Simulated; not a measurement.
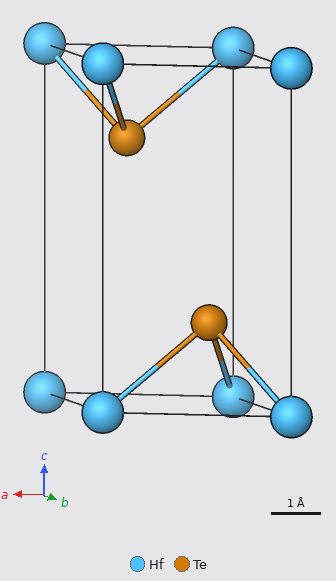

Lattice vibrations of solid HfTe₂, at the zone centre. The picture is a ball-and-stick view of the cell of the calculation, seen from a free direction.

Theory: DFT PBE, scalar-relativistic, plane waves, PAW.

The input:
```yaml
crystal:
  lattice:
    - [3.96718931, -2.9e-09, 0.0]
    - [-1.9835946525, 3.4356867255, 0.0]
    - [0.0, 0.0, 7.2078817172]
  atoms:
    - { symbol: Hf, position: [0.0, 0.0, 0.0] }
    - { symbol: Te, position: [0.3333333333, 0.6666666667, 0.2467620526] }
    - { symbol: Te, position: [0.6666666667, 0.3333333333, 0.7532379474] }
basis:
  ecutwfc: 420
kpoints:
  mp_grid: { grid: [12, 12, 8] }
hamiltonian:
  xc: pbe
scf:
  occupations: { method: fermi_dirac, width: 0.15 }
output:
  eigenvalues: true
phonons:
  method: dfpt
  eigenvectors: true
  qmesh: [2, 2, 1]
  temperatures: { t_max: 1000, t_step: 100 }
  qpath:
    path:
      - [[0.0, 0.0, 0.0], [0.5, 0.0, 0.0], [0.33333333, 0.33333333, 0.0], [0.0, 0.0, 0.0], [0.0, 0.0, 0.5], [0.5, 0.0, 0.5], [0.33333333, 0.33333333, 0.5], [0.0, 0.0, 0.5]]
      - [[0.5, 0.0, 0.5], [0.5, 0.0, 0.0]]
      - [[0.33333333, 0.33333333, 0.5], [0.33333333, 0.33333333, 0.0]]
    npoints: 8
```

Command:
```bash
dft run input.yaml --threads 1 --pin off --max-ram 2560MiB --backend cpu --events-out ev --progress --plain --runs-dir out
```

The frequencies depend somewhat on the k-mesh and the smearing.

Question: Which optical modes does it have, at what frequencies, and is it stable there?

Answer: The calculation's cell holds 3 atoms, so there are 6 optical modes, in 4 levels. The optical modes span E_u + E_g + A₁g + A₂u. No level is unstable.

```tsv
level	symmetry	frequency (cm⁻¹)	activity
1	E_u	94	infrared-active
2	E_g	99	Raman-active
3	A₁g	138	Raman-active
4	A₂u	172	infrared-active
```

In this calculation the crystal has no gap, so free carriers would screen its infrared response.

The modes drawn as arrows (one member of each degenerate set):

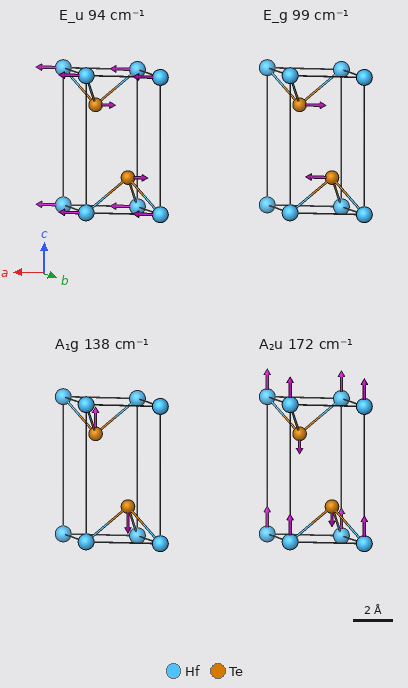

Limits of the set-up: without a dispersion correction the spacing of layers or molecules that only dispersion holds together is unreliable.

The PBE phonon run behind this needed 20 min of wall time on one thread of AMD EPYC 9R45 (Zen 5), with a peak memory of 2.1 GiB. The host was shared, so the time is rough. The program was a development build.
